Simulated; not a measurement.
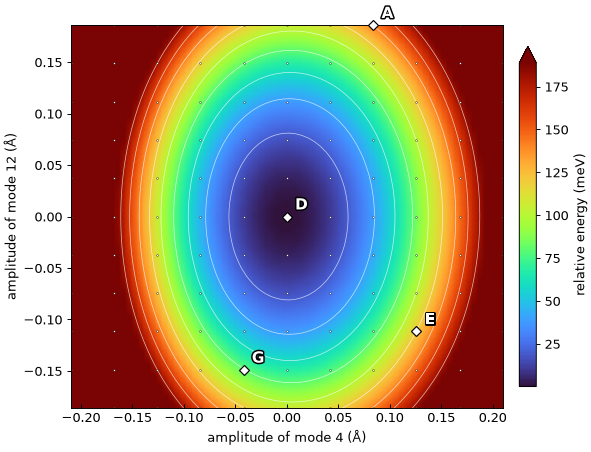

Nb2O5 (C2/m, No. 12; 7 atoms in the cell). The energy is mapped over two normal modes frozen in (zone-centre modes of the 7-atom cell of this scan). Coordinates scanned: (1) amplitude of mode 4 (119 cm⁻¹), largest displacement; (2) amplitude of mode 12 (294 cm⁻¹), largest displacement. Nothing is relaxed (the cell and all other modes fixed). The scan uses an 11 × 11 grid; 66 points were computed and 55 follow by symmetry. Points are written as (first, second). All energies are given in meV per cell relative to the lowest grid point. These are results of DFT PBEsol, scalar-relativistic, plane waves, PAW, not measurements. Settings: cutoff 520 eV, k-mesh 8×8×8, gaussian smearing 0.05 eV, no spin polarisation.

Drawn: a smooth colour map with a few white contour lines, dots at the grid points, one colour for all values above the top of the scale, lettered points. Between grid points the surface is interpolated.

### Is E the lowest point of the computed grid?

No. E lies 120 meV above the lowest grid point, which is at (0.000 Å, 0.000 Å).

### What kind of point is each of D, E, G: minimum, saddle, maximum or slope?

D: minimum; E: on a slope; G: on a slope. (In these two coordinates alone; a stationary point may lie a little off the grid point.)

PAW datasets: the set soft_1.

Run time: the run behind this (7 atoms in its input) took 16 min on 4 threads of Arm Neoverse V2. Launch command: `dft run input.yaml --threads 4 --pin off --max-ram 8192MiB --backend cpu --events-out ev --progress --plain --runs-dir out`. The host was shared, and the program was a development build.
